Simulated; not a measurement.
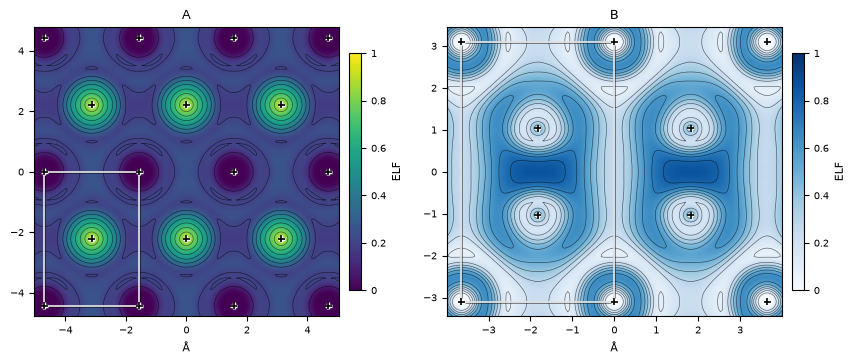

The electron localisation function of 2 systems, each on a plane through atoms (crosses mark nuclei in the plane).

All numbers below come from DFT, PAW plane waves, LDA.

System 1: ZnAg, the (11̄0) plane of the conventional cell. Space group Pm-3m; computed pressure about −6 GPa in this cell; computed without spin polarisation.

```xyz
2
Lattice="3.1314 0.0000 0.0000 0.0000 3.1314 0.0000 0.0000 0.0000 3.1314" Properties=species:S:1:pos:R:3 pbc="T T T"
Zn    1.5657    1.5657    1.5657
Ag    0.0000    0.0000    0.0000
```

System 2: TiSi$_{2}$, the (110) plane of the conventional cell. Space group P6/mmm; built by placing these elements on a known structure type; computed pressure about 23 GPa in this cell; computed without spin polarisation.

> Which map belongs to which system?

Panel A is system 1, ZnAg: the plane holds Zn and Ag. Zn–Ag (2.71 Å): the ELF is about 0.20 at the midpoint; no localised pair shows between them. Panel B is system 2, TiSi$_{2}$: the plane holds Ti and Si. Si–Si (2.07 Å): the ELF peaks at about 0.85 between the atoms.

Time and hardware: of two timed runs behind this (inputs of 2 to 3 atoms), the shorter needed 11 s of wall time and the longer 66 s, on one thread (processor not recorded). Launch command of the longer: `dft run input.yaml --threads 1 --pin off --max-ram 2560MiB --backend cpu --events-out ev --progress --plain --runs-dir out`. The program was a development build.
